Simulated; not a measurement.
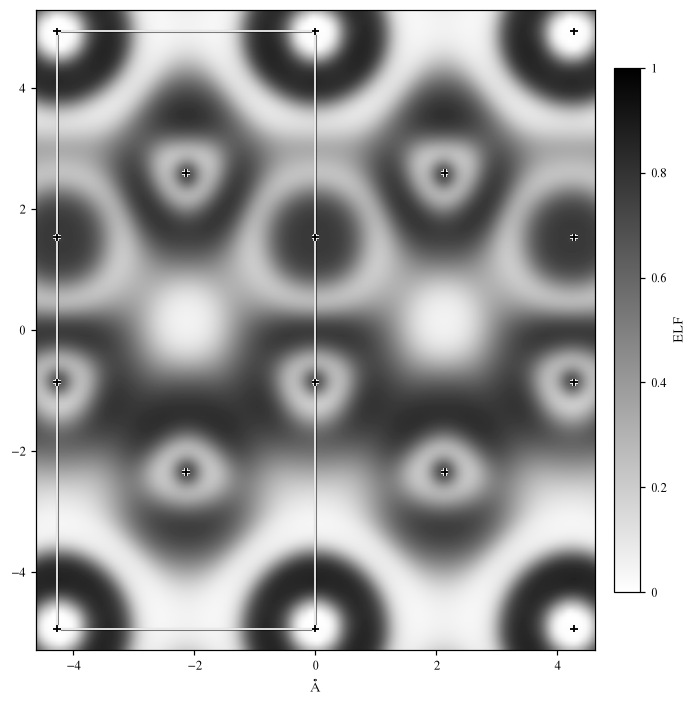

The electron localisation function on a plane through atoms (crosses mark nuclei in the plane).

All numbers below come from DFT r2SCAN, scalar-relativistic, plane waves, PAW.

Candidates:
A. LaSi3Rh, a = 4.27 Å, b = 4.27 Å, c = 9.87 Å, α = 90.00°, β = 90.00°, γ = 90.00°. Space group I4mm; a cell that goes back to a database of computed crystals (as listed there, or changed since), not necessarily the ambient phase; computed without spin polarisation.
B. Te, a = 4.32 Å, b = 4.32 Å, c = 5.97 Å, α = 90.00°, β = 90.00°, γ = 120.00°. Space group P3₁21.

Which system is this?

Candidate A: LaSi3Rh on the (100) plane of the conventional cell, which holds La, Si and Rh. Si–Rh (2.38 Å): the ELF peaks at about 0.75 in the valence shell of Si, 0.8 Å from its nucleus, and is about 0.45 at the midpoint. La–Si (3.17 Å): the ELF peaks at about 0.65 in the valence shell of Si, 1.0 Å from its nucleus, and drops to about 0.10 between the two atoms.

Wall-clock times: r2SCAN cell relaxation (5 atoms), 54 s on 4 threads of Intel Xeon Platinum 8488C (Sapphire Rapids); r2SCAN single point (3 atoms), 60 s on 2 threads of Intel Xeon 6975P-C (Granite Rapids). This isn't a like-for-like benchmark. The hosts were shared, and the program was a development build.
